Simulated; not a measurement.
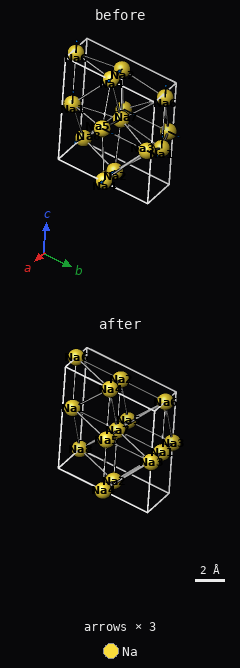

The structure of solid Na (built on the database_220 type) before (top) and after (bottom) a relaxation, at one scale. The blue arrows give the displacements, 3 times their true length.

Style: ball-and-stick. Shown: the cell of the calculation, slightly off an axis.

Case: structure listed in a database for this formula (I-43d, No. 220).

Theory: DFT r2SCAN, scalar-relativistic, plane waves, PAW. Settings: plane-wave cutoff 500 eV; k-point mesh 6 × 6 × 6; occupations gaussian; smearing width 0.1 eV; no spin polarisation; cell and atoms relaxed; force threshold 0.01 eV/Å; at most 80 steps.

Question: Summarise the run.

Answer: The energy falls by 6.2 meV per atom in 4 accepted moves (5 points after the start). Largest force component: 0.024 eV/Å at the start, 0.00017 eV/Å at the end. Pressure: −0.01 GPa at the start and −0.02 GPa at the end. The SCF was repeated once at an unchanged geometry on a basis and grid sized afresh for the cell, which shifted the energy by less than 0.05 meV per atom at most. The largest moves relative to the cell, 0.35 Å, are those of 8 atoms (Na1, Na2, Na3, Na4 and others). Na5 goes along +b. The volume changes by −0.4 %, with a = b = c 7.332 → 7.322 Å (−0.1 %). Some distances before and after: Na1–Na2 3.843 → 4.223 Å, Na1–Na3 3.712 → 3.661 Å, Na1–Na6 3.666 → 3.661 Å. The space group, which depends on the tolerance, stays I-43d (No. 220).

Run time: the r2SCAN cell relaxation behind this (8 atoms in its input) needed 2 min of wall time on one thread (processor not recorded). The program was a development build.
